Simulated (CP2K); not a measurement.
## PbO2: 6 runs along one coordinate

System: PbO2 (Fm-3m, 3 atoms in the cell).
Method: Kohn-Sham DFT of a periodic cell, PBE, GTH-PBE with UZH-TZVP basis, no spin polarisation (CP2K 2026.2).

The 6 runs differ only in the geometry, by an even scaling of the cell at fixed fractional positions. The structure derives from a Materials Project entry.

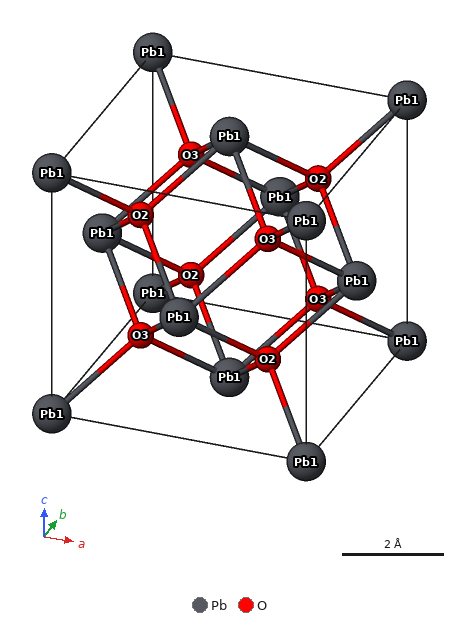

Figure 1. The structure of run 4 (ball-and-stick view of the cell 4 times as large as that of the calculation, set on its symmetry axes, seen at an oblique angle; atoms are numbered from 1 in the order of the input).

## Input of run 4
```
&GLOBAL
  PROJECT pbo2_eos
  RUN_TYPE ENERGY_FORCE
  PRINT_LEVEL LOW
&END GLOBAL
&FORCE_EVAL
  METHOD QS
  STRESS_TENSOR ANALYTICAL
  &DFT
    BASIS_SET_FILE_NAME BASIS_MOLOPT_UZH
    POTENTIAL_FILE_NAME POTENTIAL_UZH
    WFN_RESTART_FILE_NAME previous-RESTART.kp
    &MGRID
      CUTOFF 600
      REL_CUTOFF 60
      NGRIDS 4
    &END MGRID
    &QS
      METHOD GPW
      EPS_DEFAULT 1.0E-10
    &END QS
    &KPOINTS
      SCHEME MONKHORST-PACK 9 9 9
      GAMMA_CENTERED T
      SYMMETRY T
      SYMMETRY_BACKEND SPGLIB
    &END KPOINTS
    &SCF
      SCF_GUESS RESTART
      EPS_SCF 1.0E-6
      MAX_SCF 100
      ADDED_MOS 12
      CHOLESKY OFF
      EPS_EIGVAL 1.0E-7
      &DIAGONALIZATION ON
        ALGORITHM STANDARD
      &END DIAGONALIZATION
      &MIXING ON
        METHOD BROYDEN_MIXING
        ALPHA 0.4
        BETA 1.5
        NBUFFER 8
      &END MIXING
      &SMEAR ON
        METHOD FERMI_DIRAC
        ELECTRONIC_TEMPERATURE [K] 580.226
      &END SMEAR
    &END SCF
    &XC
      &XC_FUNCTIONAL PBE
      &END XC_FUNCTIONAL
    &END XC
    &PRINT
      &KPOINTS ON
      &END KPOINTS
      &MULLIKEN ON
      &END MULLIKEN
      &MO ON
        ENERGIES T
        OCCUPATION_NUMBERS T
        &EACH
          QS_SCF 0
        &END EACH
        ADD_LAST NUMERIC
      &END MO
    &END PRINT
  &END DFT
  &SUBSYS
    &CELL
      A 3.8465003881 0.0000000000 0.0000000000
      B 1.9232501940 3.3311670517 0.0000000000
      C 1.9232501940 1.1103890172 3.1406544154
      PERIODIC XYZ
    &END CELL
    &COORD
      SCALED
      Pb  0.0000000000 0.0000000000 0.0000000000
      O   0.7500000000 0.7500000000 0.7500000000
      O   0.2500000000 0.2500000000 0.2500000000
    &END COORD
    &KIND Pb
      BASIS_SET TZVP-MOLOPT-PBE-GTH-q4
      POTENTIAL GTH-PBE-q4
    &END KIND
    &KIND O
      BASIS_SET TZVP-MOLOPT-PBE-GTH-q6
      POTENTIAL GTH-PBE-q6
    &END KIND
    &PRINT
      &ATOMIC_COORDINATES ON
      &END ATOMIC_COORDINATES
      &CELL ON
      &END CELL
    &END PRINT
  &END SUBSYS
  &PRINT
    &FORCES ON
    &END FORCES
    &STRESS_TENSOR ON
    &END STRESS_TENSOR
  &END PRINT
&END FORCE_EVAL
```

Command:
```bash
OMP_NUM_THREADS=1 cp2k.psmp -i pbo2_eos.inp -o pbo2_eos.out
```

Lattice vectors (Å) and fractional positions of run 4:
```
   3.846500    0.000000    0.000000
   1.923250    3.331167    0.000000
   1.923250    1.110389    3.140654
Pb  0.000000  0.000000  0.000000
O   0.750000  0.750000  0.750000
O   0.250000  0.250000  0.250000
```

Run 5 differs from it as follows:
```diff
-      A 3.8465003881 0.0000000000 0.0000000000
-      B 1.9232501940 3.3311670517 0.0000000000
-      C 1.9232501940 1.1103890172 3.1406544154
+      A 3.8714783632 0.0000000000 0.0000000000
+      B 1.9357391816 3.3527986127 0.0000000000
+      C 1.9357391816 1.1175995375 3.1610488467
```

## Results, with one run withheld

| run | volume per atom (Å³) | free energy per atom, from the lowest run given (meV) | pressure (GPa) |
| --- | --- | --- | --- |
| 1 | 12.362 | 47.45 | 14.33 |
| 2 | 12.625 | 27.15 | 10.48 |
| 3 | 12.888 | 12.84 | 7.00 |
| 4 | 13.414 | 0.00 | 1.04 |
| 5 | 13.677 | ? | ? |
| 6 | 13.940 | 4.72 | −3.73 |

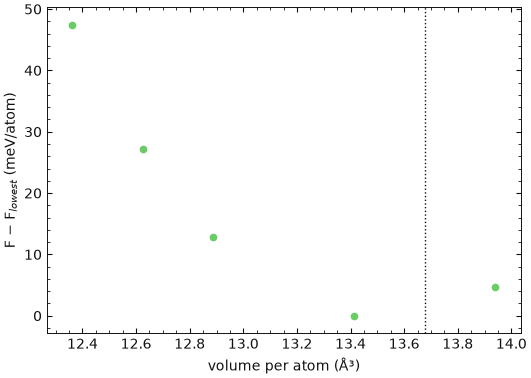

Figure 2. Free energy per atom of the runs given; the dotted line marks run 5.

What should run 5 give?

A cubic polynomial in V^(−2/3) (the Birch–Murnaghan form), fitted to the 5 runs given, misses them by at most 0.01 meV per atom. With x = V^(−2/3) − 0.18063 Å⁻², it reads F = 7.5573 + 3583.7 x + 4.0824e+05 x² + 4.8165e+05 x³ (meV per atom). At run 5 it gives 0.39 meV per atom, and the run itself gives 0.41. The slope of the fit gives a pressure −dF/dV of −1.48 GPa there, and the run prints −1.48 GPa. The fit has its minimum at 13.520 Å³ per atom, where V d²F/dV² gives 131 GPa: the bulk modulus at this level, since symmetry fixes the shape and the positions.

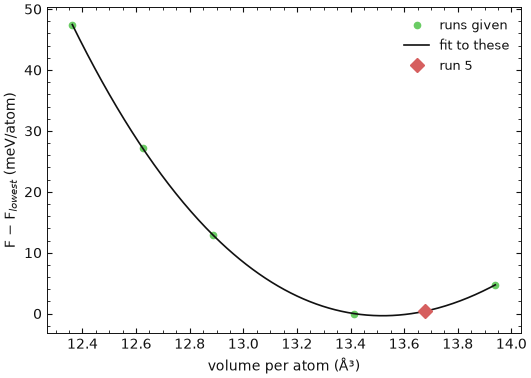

Figure 3. The fit and the withheld run.

## Some lines of the output (run 5)
```
[...]
 CELL| Volume [angstrom^3]:                                            41.031322
 CELL_REF| Volume [angstrom^3]:                                        41.031322
                        Smear method:                                FERMI_DIRAC
  Step     Update method      Time    Convergence         Total energy    Change
  Fermi energy:                                                 0.14886256801261
  Total energy:                                               -35.54307318268934
  Total energy (extrapolated to T->0):                        -35.54294740645977
 MO| E(Fermi):            0.148863 a.u.          4.050756 eV
```

Notes: Spin–orbit coupling is left out, which matters for Pb.

Time and hardware: 6 timed runs behind this (PBE single point; inputs of 3 atoms) needed 28 to 34 s of wall time each (median 31 s), on one thread of Arm Neoverse V1. The hosts were shared with other jobs, which can slow a run.
